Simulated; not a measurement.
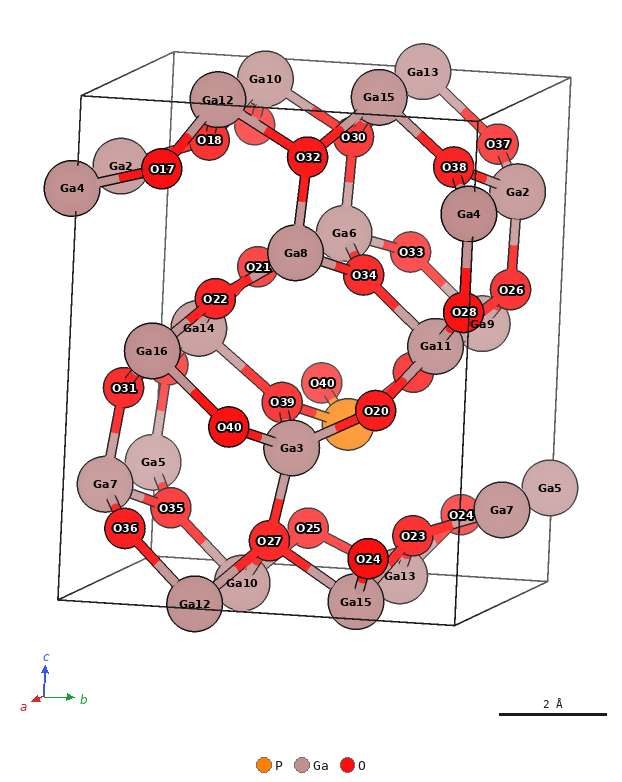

Fig. 1: The structure as given in the input (ball-and-stick view of the cell of the calculation, seen slightly off an axis; atoms are numbered from 1 in the order of the input).

# Single-point calculation of Ga$_{15}$PO$_{24}$ (part 1 of 2)

- system: Ga$_{15}$PO$_{24}$ (defect cell, 40 atoms in the cell)
- method: DFT PBE, scalar-relativistic, plane waves, PAW, spin-polarised

The structure derives from an entry of the Crystallography Open Database. Figures and captions count atoms from 1; the log counts them from 0 in places.

The input:
```yaml
crystal:
  lattice:
    - [0.0, -6.0742, -1.0e-06]
    - [4.721011, 1.51855, 5.630009]
    - [-7.492989, 1.51855, 5.630009]
  atoms:
    - { symbol: P, position: [0.2073464509, 0.5277005271, 0.3058726489] }
    - { symbol: Ga, position: [0.4467331737, 0.9816415538, 0.8112099021] }
    - { symbol: Ga, position: [0.6992578769, 0.5011735981, 0.3006827635] }
    - { symbol: Ga, position: [0.9488970459, 0.976339402, 0.810508877] }
    - { symbol: Ga, position: [0.049867, 0.006252164, 0.1904750718] }
    - { symbol: Ga, position: [0.3039656762, 0.5178416748, 0.6926276293] }
    - { symbol: Ga, position: [0.5482676919, 0.0020629359, 0.1901812167] }
    - { symbol: Ga, position: [0.8024665517, 0.5120081649, 0.697320734] }
    - { symbol: Ga, position: [0.0770230199, 0.8234372467, 0.5092877128] }
    - { symbol: Ga, position: [0.3210489165, 0.3059031338, 0.9896783274] }
    - { symbol: Ga, position: [0.5899995895, 0.8259681625, 0.5092049708] }
    - { symbol: Ga, position: [0.8284061797, 0.304990756, 0.9928317325] }
    - { symbol: Ga, position: [0.1693935316, 0.6663484744, 0.009148189] }
    - { symbol: Ga, position: [0.4171846921, 0.1895333977, 0.4975015493] }
    - { symbol: Ga, position: [0.669012262, 0.6736036647, 0.0022499006] }
    - { symbol: Ga, position: [0.9283354695, 0.1919793364, 0.497472444] }
    - { symbol: O, position: [0.019598699, 0.2153467576, 0.8678283475] }
    - { symbol: O, position: [0.5268538929, 0.2187812051, 0.8820813339] }
    - { symbol: O, position: [0.282301991, 0.7029125709, 0.4247834692] }
    - { symbol: O, position: [0.7797408762, 0.7260759979, 0.3933536] }
    - { symbol: O, position: [0.2247171768, 0.2864013028, 0.6077449398] }
    - { symbol: O, position: [0.7214167986, 0.2971665484, 0.5884054255] }
    - { symbol: O, position: [0.4724568029, 0.7640556233, 0.1200543716] }
    - { symbol: O, position: [0.9706666282, 0.7681081388, 0.1183169419] }
    - { symbol: O, position: [0.1294082423, 0.4217490431, 0.0879841015] }
    - { symbol: O, position: [0.3947277902, 0.9631939207, 0.6115879856] }
    - { symbol: O, position: [0.6381404585, 0.442012636, 0.1082881434] }
    - { symbol: O, position: [0.8928856533, 0.9616700939, 0.6096628744] }
    - { symbol: O, position: [0.1126689228, 0.0465559148, 0.3911746437] }
    - { symbol: O, position: [0.364420737, 0.5438684251, 0.8905614446] }
    - { symbol: O, position: [0.6074594893, 0.050671415, 0.3894540148] }
    - { symbol: O, position: [0.8545376379, 0.542823295, 0.8933102024] }
    - { symbol: O, position: [0.0646511117, 0.6321152652, 0.6406414166] }
    - { symbol: O, position: [0.5730689656, 0.6330255525, 0.6395042416] }
    - { symbol: O, position: [0.3131008838, 0.1162340483, 0.1288403757] }
    - { symbol: O, position: [0.8110508986, 0.1170012003, 0.1312776283] }
    - { symbol: O, position: [0.1879658835, 0.8678438606, 0.87744257] }
    - { symbol: O, position: [0.6862144414, 0.8728365061, 0.8756518107] }
    - { symbol: O, position: [0.4055377703, 0.404801003, 0.3604211547] }
    - { symbol: O, position: [0.97511776, 0.403815922, 0.3614959312] }
magnetization:
  spin_polarized: true
basis:
  ecutwfc: 420
  fft_grid_basis: typed
kpoints:
  mp_grid: { grid: [2, 2, 1] }
hamiltonian:
  xc: pbe
  pseudopotentials: { kind: paw }
scf:
  occupations: { method: gaussian, width: 0.05 }
  n_extra_bands: 15
output:
  forces: true
  stress: false
  eigenvalues: true
  bader: false
  write_density: false
  volumetric_format: npy
  populations: true
  band_densities:
    - { e_range: [-1.06, -0.45] }
    - { e_range: [0.45, 1.06] }
    - { e_range: [-1.23, -0.43] }
  dos:
    e_range: [-30, 8]
    de: 0.02
    method: { smearing: { sigma: 0.03, scheme: gaussian } }
    projected: { site_lists: { Ga: [Ga], O: [O], P: [P] } }
checkpoint:
  read: start.run
  write: ck
  compress: false
  write_wavefunctions: false
  write_every: 100000
```

Machine: 4 threads of Intel Xeon @ 2.50GHz (Skylake/Cascade Lake), 12 GiB of memory available, shared host.

Run as:
```bash
dft run input.yaml --threads 4 --pin off --max-ram 10240MiB --backend cpu --events-out ev --progress --plain --runs-dir out
```

What the program printed:
```
Warning: checkpoint.read: spin seed differs: saved 25d818f4829c…, current 742932df1470…; the loaded state replaces the seed-built initial guess (but the starting_ns of a DFT+U solve that opens without the state's occupation matrices), so the run may converge into the producing seed's basin, or, where the symmetry group that follows from this deck's starting moments and starting_ns does not hold the saved magnetisation, lose that magnetisation at its first build. Where atoms have moved since the state was saved, this difference can also decide whether moments are moved with them. A self-consistent run of this deck without the state starts from its starting moments and, under a DFT+U term, its starting_ns
scf.n_extra_bands = 15 over 172 filled bands (N_el = 344.0): the run solves 187 bands
Engine: dft, x86_64-unknown-linux-gnu
Pseudopotentials: kind: paw
Pseudopotential: P, paw, valence charge 5, recommended cutoff 420 eV (normal), P.paw
Pseudopotential: Ga, paw, valence charge 13, recommended cutoff 420 eV (normal), Ga.paw
Pseudopotential: O, paw, valence charge 6, recommended cutoff 420 eV (normal), O.paw
Functional definition: PBE
  parameter kappa = 0.804
  parameter beta = 0.06672455060314922
  exchange = pbe_x(kappa = kappa, mu = beta*pi^2/3)
  correlation = pbe_c(beta = beta)
Crystal: 40 atoms, lattice volume = 417.692 Å³
Basis set: ecut = 420 eV, 8183 PW (Γ), exchange–correlation on 90×108×128 points (8 copies of the dense FFT grid, shifted against one another)
Bands: 187, of which v1, the nominal top of the filled ones, is band 172 counted from 1 (171 counted from 0)
Symmetry: 1 space group operations
Space group: P1 (ITA 1), of the structure as read, at distance tolerance 7.5e-5 Å
k-points: 4
Non-local potential: P, projectors of the file, l = 0: 2, l = 1: 2, l = 2: 2
Non-local potential: Ga, projectors of the file, l = 0: 2, l = 1: 2, l = 2: 3, l = 3: 1
Non-local potential: O, projectors of the file, l = 0: 2, l = 1: 2, l = 2: 1
PAW form: soft (Blöchl's): semilocal exchange-correlation on the pseudo side does not see the compensation charge
PAW one-centre angular grid: P, 110 points (default); XC on 64 Gauss nodes
PAW one-centre angular grid: Ga, 590 points (default); XC on 64 Gauss nodes
PAW one-centre angular grid: O, 110 points (default); XC on 64 Gauss nodes
Initial density: read from a saved state, or passed on in memory by an earlier SCF of this step, an earlier step, the calling program or the single point that the run made first
Stability of the state it starts from, as read at its close in the collinear treatment: not read negative (Ritz values of 1 − χ₀K, real part plus size of imaginary part, from 0.78 to 0.78, by its mixing steps under no symmetry); its run was given moments
Initial wavefunctions: pseudopotential atomic-orbital guess
Functional: x = pbe(κ = 0.804, μ = 0.2195149727645171), c = pbe(β = 0.06672455060314922)
iter 1 solved again at ethr=1.21e-7 eV; its pass at ethr=3.10e-3 eV (dr2=4.16e-4 eV) is discarded
SCF iter   1: F=—  HF=-71129.689154 eV  |F-HF|=—  |Δ(HF+E_count)|=         —  Δρ=1.09e-6 (↑1.05e-6 ↓1.09e-6)  dr2=1.54e-8  dr2_m=2.80e-10  M=0.000 μB ∫|m|=0.000 μB  β_m=0.30  ethr=1.21e-7  ⟨swp⟩=4.0  Hψ=10564  notcnv=0
eigensolver tolerance schedule: the retry pair's looser diagonalisation over-reported the residual by 26995.93 of it (diagonalisation noise at an unbounded share of the residual, at the tolerance the schedule requests for it); recorded, not acted on — ethr = c·dr2/N_el stays at c = 1.0e-1
preconditioner: auto → Resta (q_TF=auto, 2.641 Å⁻¹)  ε∞=5.8  [insulator: Δε(μ)=0.917 eV  Ē_g=15.428 eV  σ=0.050 eV  W_gap=1.00  n_scr=124 (ndim 8)  ℏωp=33.7 eV  f_vac=0.013  D(μ)=0.00/eV (n_scr^D=0)  ε∞_Penn≈5.8]
spin=Collinear: Resta preconditioning applied to the charge; magnetization (m = ρ↑ − ρ↓) channel mixes plain (no charge-response kernel on spin).
SCF iter   2: F=—  HF=-71129.688978 eV  |F-HF|=—  |Δ(HF+E_count)|=   1.76e-4  Δρ=7.29e-7 (↑5.91e-7 ↓7.29e-7)  dr2=6.43e-9  dr2_m=1.76e-10  M=0.000 μB ∫|m|=0.000 μB  β_m=0.41  ethr=4.48e-12  ⟨swp⟩=11.2  Hψ=6502  notcnv=0
SCF iter   3: F=-71129.688978 eV  HF=-71129.688978 eV  |F-HF|=2.23e-9  |Δ(HF+E_count)|=   1.24e-9  Δρ=3.67e-7 (↑3.44e-7 ↓3.67e-7)  dr2=2.62e-9  dr2_m=9.15e-11  M=0.000 μB ∫|m|=0.000 μB  ethr=1.87e-12  ⟨swp⟩=1.0  Hψ=3595  notcnv=0
SCF 1 converged in 3 iterations: F = -71129.688978 eV  dr2 = 2.62e-9
  greatest PAW one-centre occupation: 0.998 electrons in one spin orbital (limit 2), on the Ga atom at site 8 (counted from 0), in its partial waves of l = 2
NSCF: frozen V_eff on 4 k-points
SCF converged after 3 iterations
Magnetization: 0.0000 μB (172.0000 up, 172.0000 down)
Absolute magnetization: 0.0000 μB (∫|ρ↑−ρ↓|, with the PAW one-centre terms)
Spin contamination: 0.0000 ħ² per cell (⟨S²⟩ above its minimum at these occupations)
Per-site moments (μB) at R_I (Å): [(3.896736901316562e-8, 0.6835810791905301), (7.766625578492841e-10, 0.755428341878582), (3.927601947337992e-8, 0.7529391155485627), (3.2789133647391335e-9, 0.7461725121934307), (-1.6529770349206394e-9, 0.7556441650110862), (-8.093940140297368e-11, 0.7583834605443929), (1.377082641672745e-9, 0.7551342750819534), (2.7377227274501114e-9, 0.7549742380129125), (2.978692294144048e-8, 0.790964434931214), (4.739423366866339e-8, 0.7942682410146182), (2.5095640062453863e-8, 0.7919597834836044), (5.094524156109918e-8, 0.7955206547170324), (4.9825062901642516e-8, 0.8082219509201011), (2.8769148973492235e-8, 0.7903357925003216), (4.787620837453456e-10, 0.7973376951192159), (2.3440706401239262e-8, 0.7902737489822794), (5.530382555713945e-8, 0.7461725121934307), (2.9680697055508594e-10, 0.755428341878582), (-1.060369867208986e-6, 0.6835810791905301), (1.2099697961073115e-7, 0.7529391155485627), (5.807724066933737e-8, 0.7583834605443929), (7.761852607116169e-8, 0.756316752042756), (8.10930173288486e-8, 0.7569564002435579), (6.572674637976804e-8, 0.7597964894258626), (-1.6242337091739234e-6, 0.7942682410146182), (6.369886835302427e-8, 0.77082585961613), (1.2325839428612096e-7, 0.7557733899417661), (-1.2029487604572027e-8, 0.775409920160847), (7.264613589285273e-8, 0.779039627506454), (6.307101833764587e-8, 0.7651698326510866), (6.81512638151504e-8, 0.7766365125440627), (7.173665739990317e-8, 0.7585744669778431), (2.420609698889374e-8, 0.7549742380129125), (2.8380298073386494e-8, 0.7554461663075444), (2.8769059838089398e-8, 0.756330911062509), (3.268366422134793e-8, 0.7551342750819534), (-6.078064368938744e-9, 0.7581988078451287), (4.450657520949411e-9, 0.7565848899754051), (-1.0998520619224893e-6, 0.6946716605778221), (-1.2082955003943636e-6, 0.6974903644275836)]
Free energy (F): -71129.688978 eV
Harris-Foulkes:  -71129.688978 eV  (|F-HF|=2.23e-9)
Internal energy: -71129.688978 eV  (E = F + TS)
E sigma→0 (E₀):  -71129.688978 eV
Fermi energy:    11.068560 eV
--- Per-component energies (eV) ---
  E_band       = -342.668205
  E_kinetic    = 6050.766232
  E_local      = -35294.419753  (includes V_loc(G=0)·N_el)
  E_nonlocal   = 7683.852860
  E_hartree    = 15830.210112
  E_xc         = -2849.471364
  E_vxc        = -3172.699794  (∫ρ·V_xc dr)
  E_paw        = -34338.786661  (= ΣΔE_a)
  E_vpaw       = -7270.643789  (= ΣTr[D̂ρ^β])
  E_aug_tail   = 0.057526  (compensation charges beyond the density's cutoff)
  E_ewald      = -28211.897931
  E_smearing   = -0.000000  (= −TS)
  E_closure    = -0.000000  (closes the sum)
  Σ components = -71129.688978   (vs F -71129.688978, Δ=0.00e0)
--- Forces (eV/Å), atoms counted from 1 ---
  atom   1  P      0.00365332    -0.00342636     0.00171047
  atom   2  Ga    -0.00129277    -0.00019582    -0.00729544
  atom   3  Ga    -0.00189281    -0.00110662    -0.00054871
  atom   4  Ga    -0.00728428    -0.00179657    -0.00246476
  atom   5  Ga    -0.00071305     0.00619575     0.01087558
  atom   6  Ga     0.01097099    -0.00048546     0.00008570
  atom   7  Ga    -0.00454488    -0.00126509    -0.00128537
  atom   8  Ga     0.00756798     0.00041388    -0.00010607
  atom   9  Ga     0.00184362    -0.00786441    -0.00010148
  atom  10  Ga     0.00322745     0.00651353    -0.00127928
  atom  11  Ga     0.00184046     0.00782787     0.00133067
  atom  12  Ga     0.00569780    -0.00285495    -0.00162070
  atom  13  Ga    -0.00967824    -0.00532001    -0.00277663
  atom  14  Ga    -0.00996475    -0.00003899    -0.00732573
  atom  15  Ga     0.00298043     0.00737247     0.00132249
  atom  16  Ga    -0.00618983     0.00063695     0.00221314
  atom  17  O      0.00735011    -0.00094477     0.00052521
  atom  18  O      0.00577846    -0.00256681     0.00111594
  atom  19  O     -0.00324876    -0.00144788     0.00373359
  atom  20  O      0.00176552    -0.00125645     0.00015800
  atom  21  O     -0.00113656    -0.00007958    -0.00536918
  atom  22  O     -0.00415607     0.00008303     0.00773995
  atom  23  O      0.00084332     0.00095628     0.00109525
  atom  24  O     -0.00406102     0.00184875     0.00358052
  atom  25  O     -0.00232654     0.00185729    -0.00508144
  atom  26  O     -0.00191129    -0.00058865     0.00451903
  atom  27  O      0.00171706    -0.00477990     0.00051379
  atom  28  O      0.00136955    -0.00129202    -0.00713594
  atom  29  O      0.00690528     0.00051103     0.00168156
  atom  30  O     -0.00454281     0.00314825     0.00510898
  atom  31  O      0.00235973     0.00145881     0.00186334
  atom  32  O     -0.00256203    -0.00166933     0.00073829
  atom  33  O     -0.00293571    -0.00600344     0.00291945
  atom  34  O      0.00319262     0.00450677     0.00390170
  atom  35  O     -0.00009848    -0.00041057    -0.00188023
  atom  36  O     -0.00252256    -0.00312669     0.00176402
  atom  37  O     -0.00039395     0.00098134    -0.00276166
  atom  38  O      0.00003421    -0.00035630    -0.00269784
  atom  39  O      0.00417414     0.00638086    -0.00224305
  atom  40  O     -0.00180273    -0.00181501    -0.00652131
  max |Σ_I F_I| component: 1.29e-5 eV/Å
--- Band table (eV; the first three rows and the last of 8) ---
```

The run behind this (40 atoms in its input, 3 SCF iterations) took 53 s (wall time) on 4 threads of Intel Xeon Platinum 8175M (Skylake/Cascade Lake). The machine was shared with other jobs. The program was a development build.
